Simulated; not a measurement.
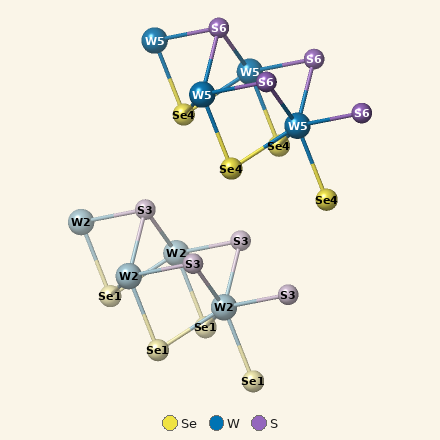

Two computed energy maps of cells of WSeS. The picture above is the structure of the first map (first grid point; the lower layer is drawn fainter).

Map 1

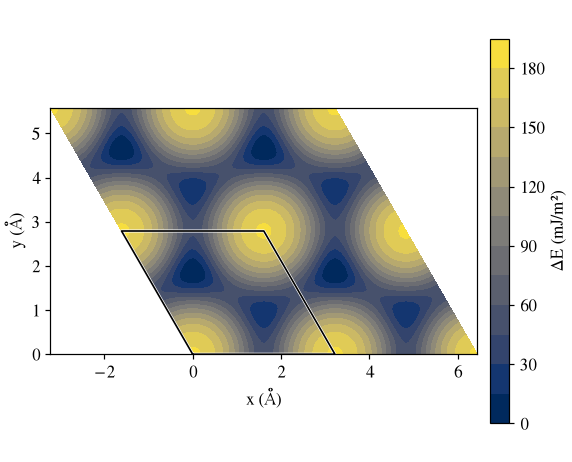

A bilayer of two WSeS sheets (1H type) (6 atoms in the cell). 
- The upper layer of a bilayer is slid over the lower one; relaxed at each slide: the heights of all atoms; the origin of the map has Se4 above S3.
- Places are given modulo a cell vector. The map is drawn in real space over the plane of the slide.
- The grid has 6 × 6 points; 10 points were computed and 26 follow by symmetry.
- All energies are given in mJ/m² relative to the lowest grid point.
- Method: DFT PBE+D3(BJ), scalar-relativistic, plane waves, PAW. Settings: cutoff 420 eV, k-mesh 9×9×1, gaussian smearing 0.05 eV, no spin polarisation.

In the figure: filled contours, the outline of one cell of the 2 × 2 shown. Between grid points the surface is interpolated.

Map 2

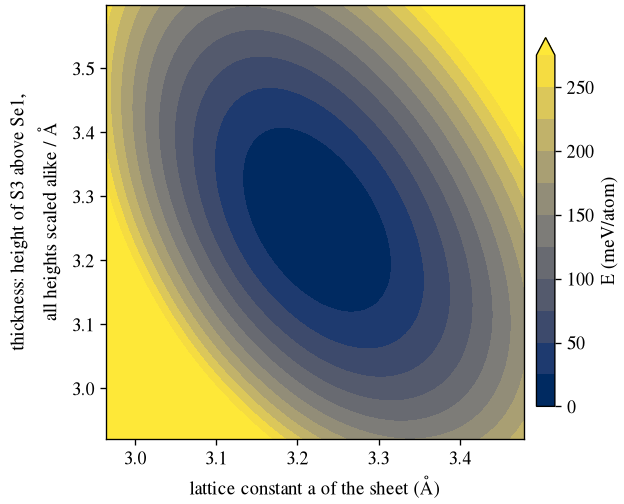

A two-dimensional sheet of WSeS (3 atoms in the cell). 
- The lattice constant and the thickness of a sheet are varied, nothing relaxed.
- Coordinates scanned: (1) lattice constant a of the sheet (both vectors scaled alike); (2) thickness: height of S3 above Se1, all heights scaled alike.
- The grid has 7 × 7 points.
- Points are written as (first, second).
- Energies are in meV/atom, from the lowest grid point.
- Theory: DFT PBE+D3(BJ), scalar-relativistic, plane waves, PAW. Settings: cutoff 420 eV, k-mesh 12×12×1, gaussian smearing 0.02 eV, no spin polarisation.

The picture shows filled contours, one colour for all values above the top of the scale. Between grid points the surface is interpolated.

### Summarise the maps one by one.

Map 1: The lowest grid point is at (2/6, 4/6) of the cell vectors. A higher local minimum lies near (4/6, 2/6) of the cell vectors (17 mJ/m² above the lowest at that grid point). The highest grid point, (0/6, 0/6) of the cell vectors, lies 182 mJ/m² above the lowest. On the interpolated surface the easiest way out of the lowest well to the well at (4/6, 2/6) of the cell vectors passes a barrier of about 47 mJ/m². Facing atoms of the upper layer at the lowest point: Se above a hollow, the W behind them above S; at the highest: Se above S, the W behind them above W. The relaxed distance between the facing planes is 2.95 Å at the lowest and 3.58 Å at the highest point.
Map 2: The lowest grid point is at (3.222 Å, 3.260 Å). No other kind of well shows on this grid. The highest grid point, (2.964 Å, 2.921 Å), lies 856 meV/atom above the lowest. Round the minimum the valley is somewhat tilted: raising the first coordinate shifts the best value of the second coordinate downwards (coupling k₁₂/√(k₁₁k₂₂) about 0.5).

Of two timed runs behind this (inputs of 3 to 6 atoms), the shorter took 12 min of wall time and the longer 24 min, on one thread of Arm Neoverse V1 or Intel Xeon Platinum 8259CL (Skylake/Cascade Lake). Launch command: `dft run input.yaml --threads 1 --pin off --max-ram 3072MiB --backend cpu --events-out ev --progress --plain --runs-dir out`. The hosts were shared, so the times are rough. The program was a development build.
